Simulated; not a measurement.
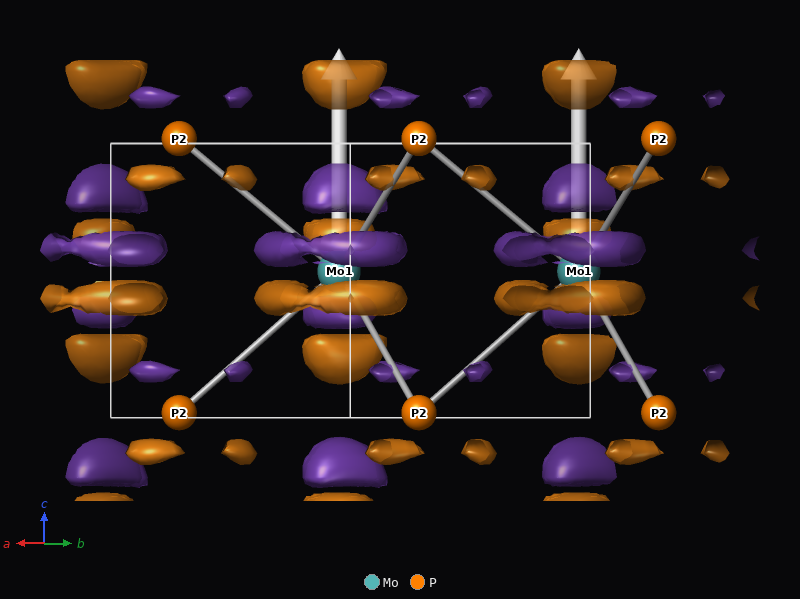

*MoP. Mo1 was moved by 0.05 Å along [0 0 1] in the axes of the cell drawn (arrow, not to scale). Change of the density less the rigid motion of the neutral atom's own density: orange surfaces at +0.01 and purple ones at −0.01 e/Å³, in the cell of the calculation (origin moved) seen along [110].*

Space group P-6m2; the calculation finds a residual pressure of about −7 GPa at this fixed cell.

These are results of DFT LDA, scalar-relativistic, plane waves, PAW, not measurements.

The plotted fields are those of the smooth pseudo-waves, so they aren't physical inside the PAW spheres.

**How do the electrons respond beyond following the atom?**

About 0.06 e is rearranged in the cell. Outside the cores the largest gain lies at the edge of the masked core of Mo, and the largest loss lies there too, on other sides.

**How much does the computed force on the atom change?**

The force on it changes by 0.64 eV/Å along the move, against it: a stiffness of about 13 eV/Å² for this sublattice shift.

Time and hardware: of two timed runs behind this (inputs of 2 atoms), the shorter took 14 s of wall time and the longer 23 s, on one thread of Intel Xeon 6975P-C (Granite Rapids). The hosts were shared, and the program was a development build.
